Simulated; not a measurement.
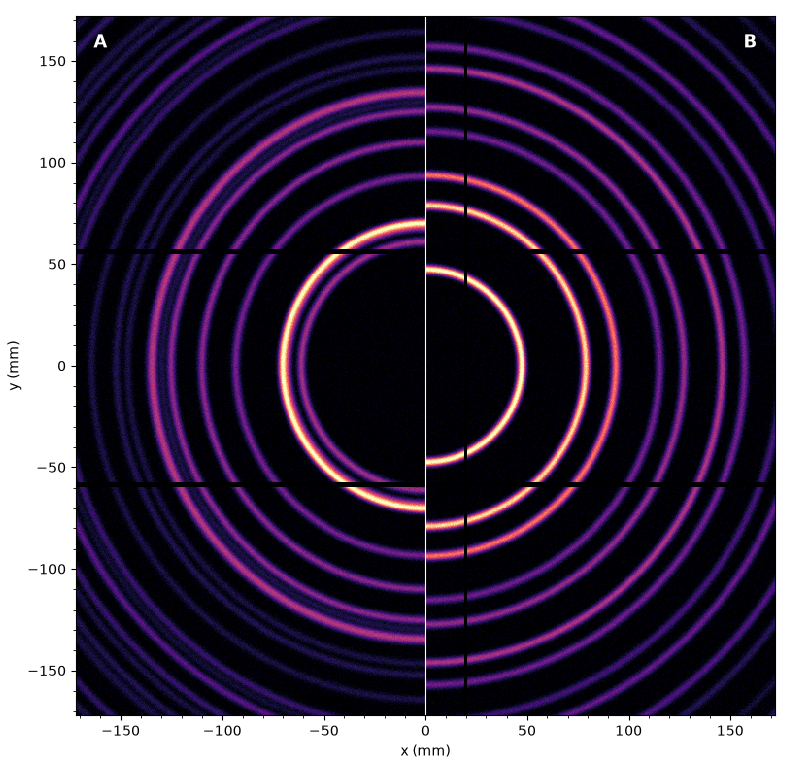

Simulated X-ray powder rings on a flat area detector normal to the beam: λ = 0.7107 Å, sample-to-detector distance 270 mm, axes in mm from the beam centre, for a fine-grained powder without texture. Kinematic intensities with B = 1.0 Å² for all atoms, without absorption; brightness goes as intensity to the power 0.6, clipped at the top, with counting noise. Reflections closer than the ring width show as one ring. The left and right halves show two different samples, each scaled to its strongest ring.

Structure 1:
```
Y
1.0
     7.09083    0.00000    0.00000
     0.00000    7.09083    0.00000
     0.00000    0.00000    7.09083
Y
8
Direct
  0.75000 0.75000 0.75000
  0.00000 0.50000 0.00000
  0.75000 0.25000 0.25000
  0.00000 0.00000 0.50000
  0.25000 0.75000 0.25000
  0.50000 0.50000 0.50000
  0.25000 0.25000 0.75000
  0.50000 0.00000 0.00000
```

Structure 2:
```
Y
1.0
     3.69784    0.00000    0.00000
    -1.84892    3.20242    0.00000
     0.00000    0.00000    5.77774
Y
2
Direct
  0.33333 0.66667 0.25000
  0.66667 0.33333 0.75000
```

Origins: 1, the input geometry of an electronic-structure calculation (not necessarily at equilibrium); the starting structure was generated, so it need not be a known form of this composition; 2, the geometry relaxed with DFT, RPBE, plane waves (420 eV) with PAW, scalar-relativistic.

**Which structure gives which half?**

Half A is structure 2 (Y): 100 at 61.1 mm (d = 3.20 Å), 002 + 101 at 69.8 mm (d = 2.89 + 2.80 Å), 102 at 93.3 mm (d = 2.15 Å), 110 at 110.0 mm (d = 1.849 Å).
Half B is structure 1 (Y): 111 at 47.4 mm (d = 4.09 Å), 220 at 78.9 mm (d = 2.51 Å), 311 at 93.7 mm (d = 2.14 Å), 400 at 115.3 mm (d = 1.773 Å).

Run times: of two timed runs behind this (inputs of 2 atoms), the shorter took 4.4 s of wall time and the longer 10 s, on 1 to 4 threads (processor not recorded). Of these: RPBE relaxation, 4.4 s on 4 threads. The program was a development build.
